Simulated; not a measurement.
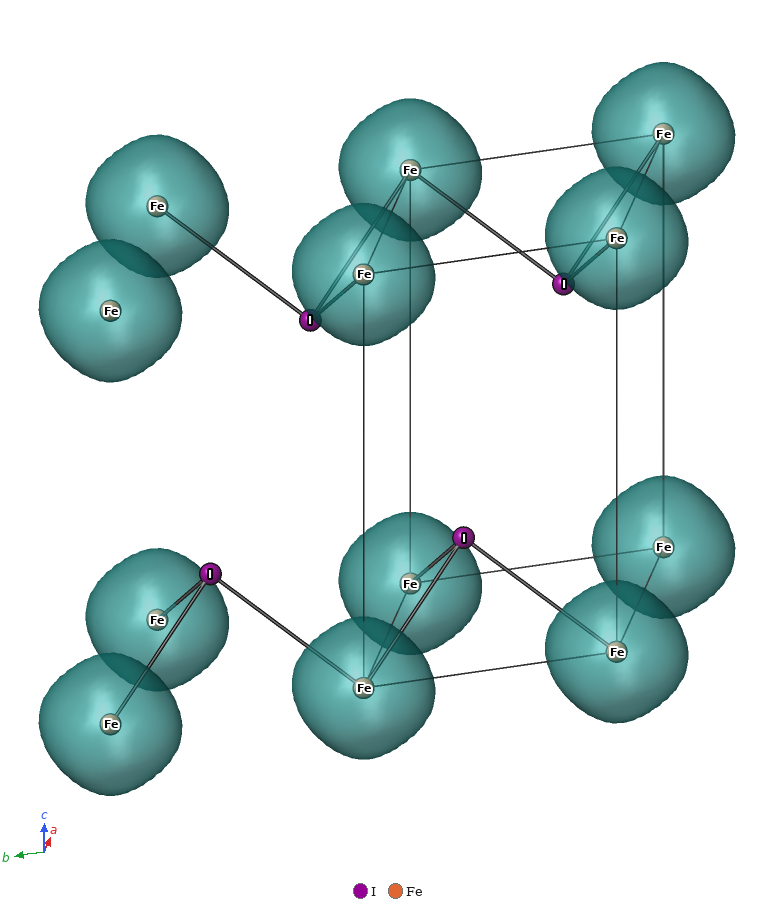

FeI$_{2}$. Isosurfaces of the magnetisation density (up minus down) at +0.08 (teal) and −0.08 e/Å³ (pink), seen at an oblique angle. Sticks mark near contacts.

Space group P-3m1; not relaxed (largest force 0.6 eV/Å); spin-polarised.

Theory: Kohn-Sham DFT of a periodic cell, PBE, built-in PAW.

The density is the valence pseudo-density of a PAW calculation; it isn't the true density close to the nuclei.

```yaml
crystal:
  lattice:
    - [4.04000, 0.00000, 0.00000]
    - [-2.02000, 3.49874, 0.00000]
    - [0.00000, 0.00000, 6.75000]
  atoms:
    - { symbol: I, position: [0.66667, 0.33333, 0.75000] }
    - { symbol: I, position: [0.33333, 0.66667, 0.25000] }
    - { symbol: Fe, position: [0.00000, 0.00000, 0.00000] }
```

Q: Where is the spin, and how is it ordered?

A: The spin density sits on Fe: +3.5 μB in one cell of 3 atoms, with smaller moments on other sites: I (up to +0.16 μB): parallel moments, as they must be, since the calculation's own cell holds one magnetic site. The cell of the calculation (3 atoms) carries 4.0 μB of net spin moment. Only one sign reaches the isovalue.

Cost: a run of the PBE single point behind this (3 atoms in its input) took 12 s on 2 threads of Arm Neoverse V1, with a peak memory of 0.49 GiB. The command was `dft run input.yaml --threads 2 --pin off --max-ram 5632MiB --backend cpu --events-out ev --progress --plain --runs-dir out`. The host was shared, and the program was a development build.
